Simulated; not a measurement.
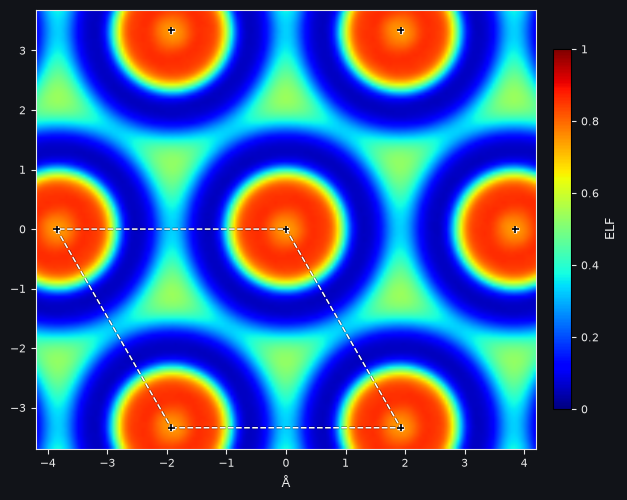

The electron localisation function on a plane through atoms (crosses mark nuclei in the plane).

Level of theory: DFT PBEsol, scalar-relativistic, plane waves, PAW.

Candidates:
A. Ca, a = 3.85 Å, b = 3.85 Å, c = 6.34 Å, α = 90.00°, β = 90.00°, γ = 120.00°. Space group P6₃/mmc.
B. HBr, a = 6.36 Å, b = 5.21 Å, c = 5.17 Å, α = 90.00°, β = 90.00°, γ = 90.00°. Space group Cmc2₁; changed on purpose from its base cell (volume × 0.94, shape and atoms relaxed).
C. HfGeTe, a = 3.80 Å, b = 3.80 Å, c = 8.36 Å, α = 90.00°, β = 90.00°, γ = 90.00°. Space group P4/nmm; changed on purpose from its base cell (volume × 0.97, shape and atoms relaxed); computed pressure about 3 GPa in this cell.

Which candidate gave the map?

Answer. Candidate A: Ca on the (001) plane of the conventional cell, which holds Ca. Ca–Ca (3.85 Å): the ELF is about 0.35 at the midpoint (no localised pair shows between them).

Time and hardware: 3 timed runs behind this (inputs of 2 to 6 atoms) took 8.1 s to 2.8 min of wall time each, on 1 to 2 threads of Arm Neoverse V1. The hosts were shared, so the times are rough. The program was a development build.
